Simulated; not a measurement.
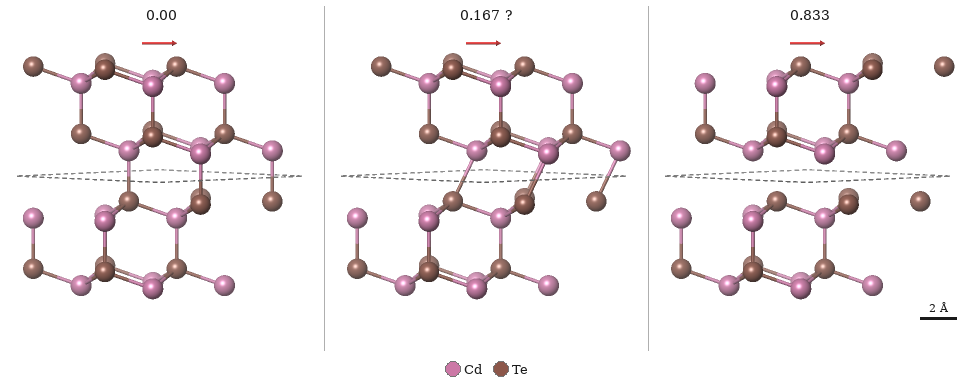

A crystal of CdTe (F-43m): the crystal above a cut along the (1 −1 1) plane of the conventional cell (between a plane of Te below and one of Cd above, 2.87 Å apart) is slid rigidly by fractions of an in-plane lattice vector 8.10 Å long (a generalised stacking fault). One cut stands in each cell, which starts 11.5 Å high; nothing is relaxed, and the dashed outline marks the cut, the arrow on top the direction of slip. Style: ball-and-stick. Shown: the layers on both sides of the cut, from the side, nearly along the cut plane.

Theory: DFT PBE, scalar-relativistic, plane waves, PAW. (plane-wave cutoff 420 eV; k-point mesh 8 × 8 × 3; occupations gaussian; smearing width 0.05 eV; no spin polarisation). Energies (free energies at the smearing named) are counted from the relaxed crystal.

```csv
slip (fraction of the lattice vector),γ (mJ/m²)
0.0000,0
0.0833,61
0.1667,?
0.2500,531
0.3333,649
0.4167,575
0.5000,480
0.5833,462
0.6667,484
0.8333,224
```

One row is withheld. What is its energy?

A straight line between the two neighbours gives 296 mJ/m². A cubic through the four nearest rows (0.0000, 0.0833, 0.2500, 0.3333) gives, with Lagrange weights, (−0.1667)(0) + (0.6664)(61) + (0.6672)(531) + (−0.1669)(649) = 287 mJ/m². The calculation gives 267 mJ/m², so the cubic is 20 mJ/m² too high and the straight line 29 mJ/m² too high, as the curve bends upwards here.

The whole profile:

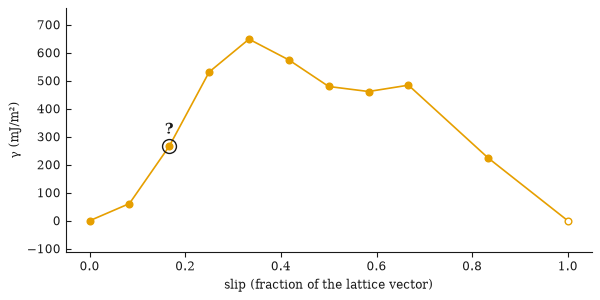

Cost: 10 of the runs behind this (PBE single point; inputs of 6 atoms) took 16 to 47 s of wall time each (median 44 s), on 2 threads of AMD EPYC 7R43 (Zen 3). Launch command: `dft run input.yaml --threads 2 --pin off --max-ram 5120MiB --backend cpu --events-out ev --progress --plain --runs-dir out`. The hosts were shared, and the program was a development build.
